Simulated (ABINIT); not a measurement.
# NbAs (I4_1md) in ABINIT: convergence with pawecutdg

Aim: find how far pawecutdg must go before the results for NbAs settle, at PBEsol. This setting moves, with any that are tied to it; all else stays.

Program: ABINIT 10.8.3 (patched build). These are calculated values, not measurements. Logs are shortened: lines on timing, memory, paths and dates and some standing lists are left out, and cuts for length are marked. The log counts tension as positive stress, the text compression.

## 1. The structure

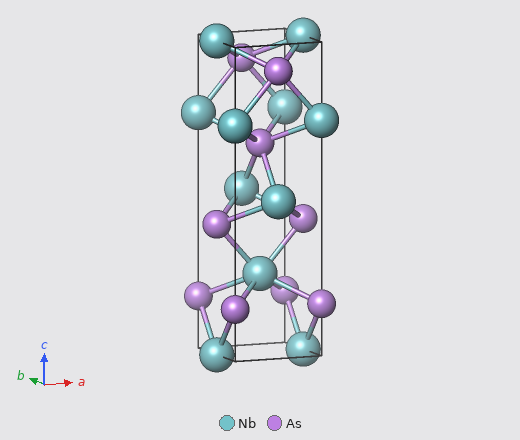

The structure, seen slightly off an axis (niobium teal, arsenic purple).

## 2. With pawecutdg 16.5

run.abi

```
# Pseudopotentials
pp_dirpath "./"
pseudos "Nb.GGA_PBE-JTH.xml, As.GGA_PBE-JTH_sp.xml"

# Structure
acell 3*1.0
rprim
    -3.2613838322     3.2613838322    11.0360005678
     3.2613838322    -3.2613838322    11.0360005678
     3.2613838322     3.2613838322   -11.0360005678
ntypat 2
znucl 41 33
natom 4
typat 1 1 2 2
xred
     0.5000000000     0.0000000000     0.5000000000
     0.7500000000     0.7500000000     0.0000000000
     0.9160000000     0.4160000000     0.5000000000
     0.1660000000     0.1660000000     0.0000000000

# Plane-wave basis
ecut 16.0
pawecutdg 16.5
pawxcdev 0

# k points
kptopt 1
ngkpt 9 9 9
nshiftk 1
shiftk 0.0 0.0 0.0

# Exchange and correlation
ixc -116133

# Bands and occupations
nband 22
occopt 4
tsmear 0.00367493

# SCF cycle
nstep 100
tolvrs 1.0e-9

# Output
iomode 3
prtwf 0
prtden 0
prteig 0
prtebands 0
```

Potentials or basis: JTH PAW PBE v2.0 sp.

Command:

```console
abinit run.abi > log 2>&1
```

Wall time 2.3 min (1 thread of Arm Neoverse V2, shared host); peak memory 0.19 GiB.

Results (log left out):

- Free energy: -3483.8899 eV
- Pressure: -2.0 GPa
- Largest force: 0.282 eV/Å
- Band gap on the k mesh: none (metal or under the smearing width)
- Valence electrons inside the program's atomic spheres: Nb 10.13, 10.14; As 2.82, 2.83

## 3. With pawecutdg 19.2

Edit run.abi of step 2 so:

```diff
@@ -22,3 +22,3 @@
 ecut 16.0
-pawecutdg 16.5
+pawecutdg 19.2
 pawxcdev 0
```

Potentials or basis: JTH PAW PBE v2.0 sp.

Command:

```console
abinit run.abi > log 2>&1
```

Run time: 2.3 min. Hardware: 1 thread of Arm Neoverse V2, shared host; peak memory 0.19 GiB.

It converged, with:

```
Free energy                                           : -3483.8845 eV
Pressure                                              : -2.1 GPa
Largest force                                         : 0.282 eV/Å
Band gap on the k mesh                                : none (metal or under the smearing width)
Valence electrons inside the program's atomic spheres : Nb 10.13; As 2.82
```

## 4. With pawecutdg 24

Edit run.abi of step 3 so:

```diff
@@ -22,3 +22,3 @@
 ecut 16.0
-pawecutdg 19.2
+pawecutdg 24.0
 pawxcdev 0
```

Command:

```console
abinit run.abi > log 2>&1
```

It took 2.4 min on 1 thread of Arm Neoverse V2, shared host; peak memory 0.21 GiB.

The run converged. Its results:

```
Free energy                                           : -3483.8873 eV
Pressure                                              : -2.1 GPa
Largest force                                         : 0.282 eV/Å
Band gap on the k mesh                                : none (metal or under the smearing width)
Valence electrons inside the program's atomic spheres : Nb 10.13; As 2.83, 2.82
```

## 5. With pawecutdg 28.8

Edit run.abi of step 4 so:

```diff
@@ -22,3 +22,3 @@
 ecut 16.0
-pawecutdg 24.0
+pawecutdg 28.8
 pawxcdev 0
```

Command:

```console
abinit run.abi > log 2>&1
```

Wall time 2.3 min (1 thread of Arm Neoverse V2, shared host); peak memory 0.23 GiB.

It converged, with:

* Free energy: -3483.8859 eV
* Pressure: -2.1 GPa
* Largest force: 0.282 eV/Å
* Band gap on the k mesh: none (metal or under the smearing width)
* Valence electrons inside the program's atomic spheres: Nb 10.14; As 2.83

## 6. With pawecutdg 35.2

Edit run.abi of step 5 so:

```diff
@@ -22,3 +22,3 @@
 ecut 16.0
-pawecutdg 28.8
+pawecutdg 35.2
 pawxcdev 0
```

Potentials or basis: JTH PAW PBE v2.0 sp.

Command:

```console
abinit run.abi > log 2>&1
```

Wall time 2.5 min (1 thread of Arm Neoverse V2, shared host); peak memory 0.24 GiB.

The run converged. Its results:

```yaml
Free_energy: -3483.8867 eV
Pressure: -2.1 GPa
Largest_force: 0.282 eV/Å
Band_gap_on_the_k_mesh: none (metal or under the smearing width)
Valence_electrons_inside_the_program's_atomic_spheres: Nb 10.13; As 2.82
```

## 7. With pawecutdg 43.2

Edit run.abi of step 6 so:

```diff
@@ -22,3 +22,3 @@
 ecut 16.0
-pawecutdg 35.2
+pawecutdg 43.2
 pawxcdev 0
```

Command:

```console
abinit run.abi > log 2>&1
```

It took 2.5 min on 1 thread of Arm Neoverse V2, shared host; peak memory 0.28 GiB.

The run converged. Its results:

```
Free energy                                           : -3483.8868 eV
Pressure                                              : -2.1 GPa
Largest force                                         : 0.282 eV/Å
Band gap on the k mesh                                : none (metal or under the smearing width)
Valence electrons inside the program's atomic spheres : Nb 10.14; As 2.82
```

## 8. With pawecutdg 52.8

Edit run.abi of step 7 so:

```diff
@@ -22,3 +22,3 @@
 ecut 16.0
-pawecutdg 43.2
+pawecutdg 52.8
 pawxcdev 0
```

Potentials or basis: JTH PAW PBE v2.0 sp.

Command:

```console
abinit run.abi > log 2>&1
```

run.abo:

```text
.Version 10.8.3 of ABINIT
 Symmetries : space group I4_1 m d (#109); Bravais tI (body-center tetrag.)
================================================================================
 Values of the parameters that define the memory need of the present run
     intxc =       0    ionmov =       0      iscf =      17    lmnmax =      18
     lnmax =       6     mgfft =      45  mpssoang =       3    mqgrid =    3001
     natom =       4  nloc_mem =       2    nspden =       1   nspinor =       1
    nsppol =       1      nsym =       8    n1xccc =       1    ntypat =       2
    occopt =       4   xclevel =       2
       mpw =        1458          nfft =       91125          nkpt =          75
 PAW method is used; the additional fine FFT grid is defined by:
   mgfftf=        80    nfftf =    512000
================================================================================
================================================================================

--------------------------------------------------------------------------------
------------- Echo of variables that govern the present computation ------------
--------------------------------------------------------------------------------
 -outvars: echo values of preprocessed input variables --------
            acell      1.0000000000E+00  1.0000000000E+00  1.0000000000E+00 Bohr
              amu      9.29063800E+01  7.49215900E+01
             ecut      1.60000000E+01 Hartree
                       outvar_i_n : Printing only first  50 k-points.
              ixc     -116133
                       outvar_i_n : Printing only first  50 k-points.
         kptrlatt        9    0    0      0    9    0      0    0    9
          kptrlen      5.87049090E+01
            natom           4
            nband          22
            ngfft          45      45      45
          ngfftdg          80      80      80
             nkpt          75
            nstep         100
             nsym           8
           ntypat           2
                       prtocc : prtvol=0, do not print more k-points.
           occopt           4
        pawecutdg      5.28000000E+01 Hartree
         pawxcdev           0
           prtden           0
        prtebands           0
           prteig           0
            prtwf           0
            rprim     -3.2613838322E+00  3.2613838322E+00  1.1036000568E+01
                       3.2613838322E+00 -3.2613838322E+00  1.1036000568E+01
                       3.2613838322E+00  3.2613838322E+00 -1.1036000568E+01
          spgroup         109
           tolvrs      1.00000000E-09
           tsmear      3.67493000E-03 Hartree
            typat      1  1  2  2
           useylm           1
                       outvars : Printing only first  50 k-points.
           xangst      4.3394048725E-17  1.7258499988E+00  1.7836646734E-16
                      -4.0137373006E-17  4.6650724445E-17  8.7599999940E+00
                      -5.2409871563E-17  1.7258499988E+00  4.8588799967E+00
                       1.1625607151E-17 -1.0183985366E-17  1.9388799987E+00
            xcart      8.2002867585E-17  3.2613838322E+00  3.3706377331E-16
                      -7.5848642394E-17  8.8157092776E-17  1.6554000852E+01
                      -9.9040303547E-17  3.2613838322E+00  9.1819524724E+00
[... 157 lines left out ...]
    1      0.00000000000000     0.00000000000000    -0.28215718177493
    2     -0.00000000000000    -0.00000000000000    -0.28215718177493
    3      0.00000000000000    -0.00000000000000     0.28215718177493
    4     -0.00000000000000     0.00000000000000     0.28215718177493
 frms,max,avg= 1.6290352E-01 2.8215718E-01   0.000E+00  0.000E+00  2.534E-05 e/A
 length scales=  1.000000000000  1.000000000000  1.000000000000 bohr
              =  0.529177210544  0.529177210544  0.529177210544 angstroms
 Fermi (or HOMO) energy (hartree) =   0.29612   Average Vxc (hartree)=  -0.44763
 Eigenvalues (hartree) for nkpt=  75  k points:
 kpt#   1, nband= 22, wtk=  0.00137, kpt=  0.0000  0.0000  0.0000 (reduced coord)
  -1.72740   -1.72635   -0.85448   -0.85051   -0.85051   -0.84457   -0.84457   -0.84290
  -0.19142   -0.10732    0.06603    0.19079    0.21238    0.21238    0.22000    0.23401
   0.24463    0.24463    0.32191    0.34443    0.38405    0.40660
      occupation numbers for kpt#   1
   2.00000    2.00000    2.00000    2.00000    2.00000    2.00000    2.00000    2.00000
   2.00000    2.00000    2.00000    2.00000    2.00000    2.00000    2.00000    2.00000
   2.00000    2.00000    0.00000    0.00000    0.00000    0.00000
 prteigrs : prtvol=0 or 1, do not print more k-points.

--- !EnergyTerms
iteration_state     : {dtset: 1, }
comment             : Components of total free energy in Hartree
kinetic             :  3.08297543631370E+01
hartree             :  2.35229208160305E+01
xc                  : -2.57723989983902E+01
Ewald energy        : -1.04942397278994E+02
psp_core            :  8.03481517640907E+00
local_psp           : -9.61248377626359E+01
PAW spherical_terms :  3.64216705133484E+01
internal            : -1.28030473171095E+02
'-kT*entropy'       : -4.52093815439342E-06
total_energy        : -1.28030477692033E+02
total_energy_eV     : -3.48388677973537E+03
...

--- !EnergyTermsDC
iteration_state     : {dtset: 1, }
comment             : '"Double-counting" decomposition of free energy'
band_energy         : -1.46166264180197E+01
Ewald energy        : -1.04942397278994E+02
psp_core            :  8.03481517640907E+00
xc_dc               : -2.83193540818293E+01
PAW spherical_terms :  1.18130899061915E+01
internal            : -1.28030472696242E+02
'-kT*entropy'       : -4.52093815439342E-06
total_energy_dc     : -1.28030477217181E+02
total_energy_dc_eV  : -3.48388676681397E+03
...

--- !EnergyTermsWithPAWCore
iteration_state     : {dtset: 1, }
comment             : 'Components of total free energy, including PAW core contributions'
Total energy        : -1.21547033647142E+04
Total energy DC     : -1.21547033642393E+04
Total energy (eV)   : -3.30746327962562E+05
Total energy DC (eV): -3.30746327949641E+05
...

 Cartesian components of stress tensor (hartree/bohr^3)
  sigma(1 1)=  8.40220619E-05  sigma(3 2)=  0.00000000E+00
  sigma(2 2)=  8.40220619E-05  sigma(3 1)=  0.00000000E+00
  sigma(3 3)=  4.77787425E-05  sigma(2 1)=  0.00000000E+00

-Cartesian components of stress tensor (GPa)         [Pressure= -2.1166E+00 GPa]
- sigma(1 1)=  2.47201441E+00  sigma(3 2)=  0.00000000E+00
- sigma(2 2)=  2.47201441E+00  sigma(3 1)=  0.00000000E+00
- sigma(3 3)=  1.40569913E+00  sigma(2 1)=  0.00000000E+00

== END DATASET(S) ==============================================================
================================================================================

 -outvars: echo values of variables after computation  --------
            acell      1.0000000000E+00  1.0000000000E+00  1.0000000000E+00 Bohr
           etotal     -1.2803047722E+02
            fcart      8.9206885979E-19  2.4707121800E-20 -5.4870835700E-03
                      -1.5135821299E-18 -6.4622039195E-19 -5.4870835700E-03
                       8.4265461619E-19 -2.4707121800E-20  5.4870835700E-03
                      -2.2114134603E-19  6.4622039195E-19  5.4870835700E-03
            rprim     -3.2613838322E+00  3.2613838322E+00  1.1036000568E+01
                       3.2613838322E+00 -3.2613838322E+00  1.1036000568E+01
                       3.2613838322E+00  3.2613838322E+00 -1.1036000568E+01
           strten      8.4022061872E-05  8.4022061872E-05  4.7778742455E-05
                       0.0000000000E+00  0.0000000000E+00  0.0000000000E+00
           xangst      4.3394048725E-17  1.7258499988E+00  1.7836646734E-16
                      -4.0137373006E-17  4.6650724445E-17  8.7599999940E+00
                      -5.2409871563E-17  1.7258499988E+00  4.8588799967E+00
                       1.1625607151E-17 -1.0183985366E-17  1.9388799987E+00
             xred      5.0000000000E-01  2.0939664165E-17  5.0000000000E-01
                       7.5000000000E-01  7.5000000000E-01  1.8869981295E-18
                       9.1600000000E-01  4.1600000000E-01  5.0000000000E-01
                       1.6600000000E-01  1.6600000000E-01  4.1765558600E-19
 Calculation completed.
```

Run time: 2.6 min. Hardware: 1 thread of Arm Neoverse V2, shared host; peak memory 0.33 GiB.

What came out:

```
Free energy                                           : -3483.8868 eV
Pressure                                              : -2.1 GPa
Largest force                                         : 0.282 eV/Å
Band gap on the k mesh                                : none (metal or under the smearing width)
Valence electrons inside the program's atomic spheres : Nb 10.14; As 2.83
```

## 9. Result

| pawecutdg | energy less the tightest run (meV/atom) | pressure (GPa) | SCF cycles | CPU time (s) | peak memory (GiB) |
| --- | --- | --- | --- | --- | --- |
| 16.5 | -0.78 | -2.05 | 10 | 140 | 0.19 |
| 19.2 | 0.56 | -2.09 | 10 | 140 | 0.19 |
| 24 | -0.14 | -2.11 | 10 | 140 | 0.21 |
| 28.8 | 0.22 | -2.12 | 10 | 140 | 0.23 |
| 35.2 | 0.01 | -2.11 | 11 | 150 | 0.24 |
| 43.2 | -0.01 | -2.12 | 11 | 150 | 0.28 |
| 52.8 | 0.00 | -2.12 | 11 | 150 | 0.33 |

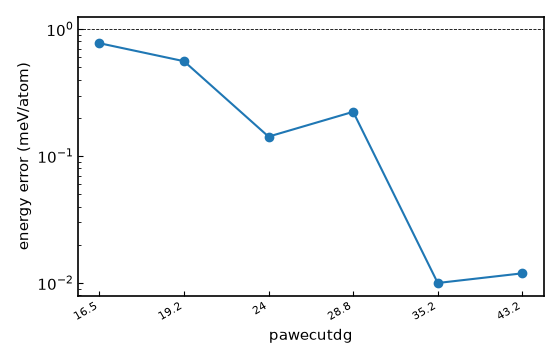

Size of the energy error against the tightest run, which is left out; errors under 0.01 meV/atom are drawn at 0.01, and the dashed line marks 1 meV/atom.

Against the tightest run, the energy stays within 1 meV/atom from 16.5 on; the pressure stays within 0.1 GPa from 16.5 on. The tightest run that finished is the yardstick and may itself not be fully converged.

Caveats: the PAW data sets were made with another functional, which shifts forces and pressure a little; this set keeps more shells in the core, which shifts pressures and gaps.
